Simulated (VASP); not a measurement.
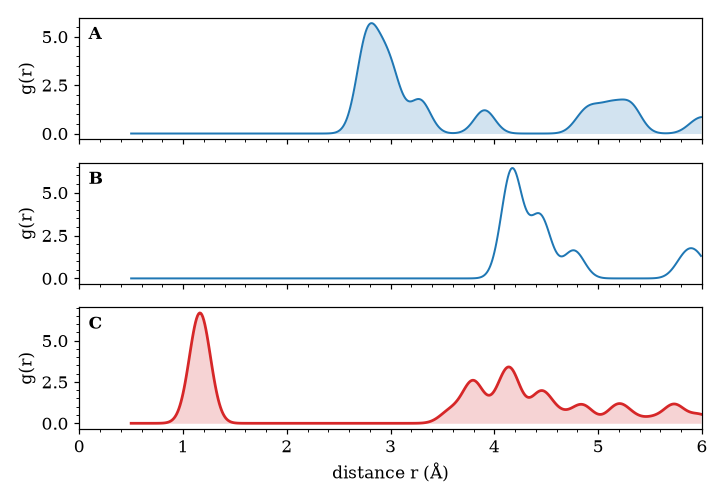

Partial pair correlation functions g(r) computed from the static structure of SrC₂, each distance broadened by a Gaussian of σ = 0.10 Å. Basis of the simulation: an entry of the Crystallography Open Database, as set up for an electronic-structure calculation.

```
CELL_PARAMETERS angstrom
7.04550 0.00000 0.00000
0.00000 4.46810 0.00000
-2.27466 0.00000 7.33918
ATOMIC_POSITIONS crystal
Sr 0.00000 0.81670 0.75000
Sr 0.00000 0.18330 0.25000
C 0.77800 0.33500 0.56100
C 0.22200 0.33500 0.93900
C 0.22200 0.66500 0.43900
C 0.77800 0.66500 0.06100
Sr 0.50000 0.31670 0.75000
Sr 0.50000 0.68330 0.25000
C 0.27800 0.83500 0.56100
C 0.72200 0.83500 0.93900
C 0.72200 0.16500 0.43900
C 0.27800 0.16500 0.06100
```

Q: Which pair of elements belongs to which panel?

A: panel A is Sr–C (first distance 2.76 Å); panel B is Sr–Sr (first distance 4.17–4.18 Å); panel C is C–C (first distance 1.18 Å).

Q: Tabulate the first and second shells, merging distances less than 0.12 Å apart and averaging over sites.

A:
```csv
pair,first shell (Å),neighbours in it,second shell (Å),neighbours in the second
Sr–C,2.76–2.80,4 C per Sr,2.93–3.03,4
Sr–Sr,4.17–4.18,6 Sr per Sr,4.42–4.47,4
C–C,1.18,1 C per C,3.58,1
```

Cost: the PBE single point behind this (6 atoms in its input) took 2.3 min (wall time) on one MPI rank of Intel Xeon Platinum 8488C (Sapphire Rapids). Command: `mpirun -np 1 vasp_std > vasp.out`. The host was shared with other jobs, which can slow a run.
